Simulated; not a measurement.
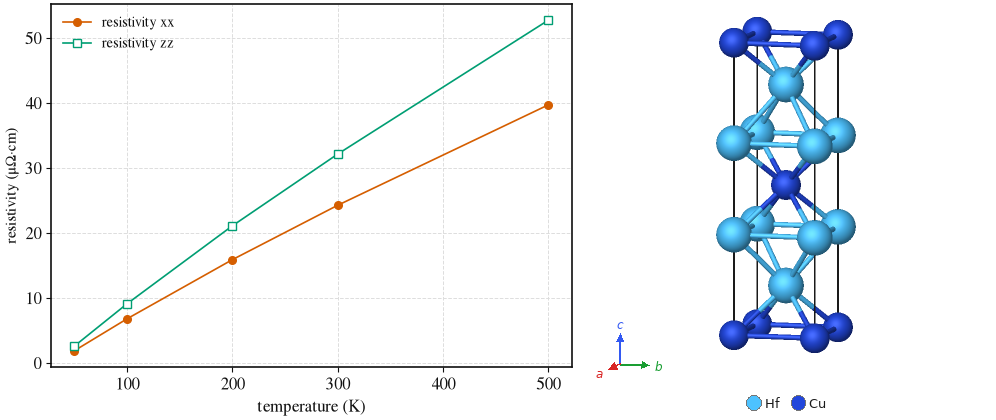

The figure shows the resistivity xx and resistivity zz against temperature for Hf₂Cu, space group I4/mmm (No. 139). The conventional cell is drawn beside the plot.

Structure:
```xyz
3
Lattice="-1.5909 1.5909 5.5912 1.5909 -1.5909 5.5912 1.5909 1.5909 -5.5912" Properties=species:S:1:pos:R:3 pbc="T T T"
Hf    0.0000    0.0000    3.8418
Hf    0.0000    0.0000    7.3407
Cu    0.0000    0.0000    0.0000
```

Method: plane-wave density functional theory, PAW datasets, Methfessel-Paxton smearing 0.2 eV: resistivity and Hall coefficient from the Boltzmann equation with scattering by harmonic phonons alone, displaced supercell. Level: PBE, no spin polarisation.

- PAW set: soft_2
- wave cutoff: 420 eV
- k mesh: 14×14×14
- supercell: (2, 2, 2)
- fine mesh: 28×28×28

What does the resistivity xx do across the range?

It rises from 1.9 μΩ·cm at temperature 50 K to 39.7 μΩ·cm at 500 K.

What does the resistivity zz do across the range?

It rises from 2.6 μΩ·cm at temperature 50 K to 52.7 μΩ·cm at 500 K.

Keep in mind: no spin-orbit coupling, which matters for these elements; not converged in the fine mesh; small supercell, couplings not converged in it.

The computed values:

| temperature (K) | resistivity xx (μΩ·cm) | resistivity zz (μΩ·cm) |
| --- | --- | --- |
| 50 | 1.9 | 2.6 |
| 100 | 6.8 | 9.1 |
| 200 | 15.9 | 21.1 |
| 300 | 24.2 | 32.1 |
| 500 | 39.7 | 52.7 |

Timing: a run of the PBE phonon calculation behind this needed 26 min of wall time on 8 threads of Intel Xeon Platinum 8259CL (Skylake/Cascade Lake), with a peak memory of 13 GiB. Launch command: `dft run input.yaml --threads 8 --pin off --max-ram 15360MiB --backend cpu --events-out ev --progress --plain --runs-dir out`. The host was shared, so the time is rough. The program was a development build.
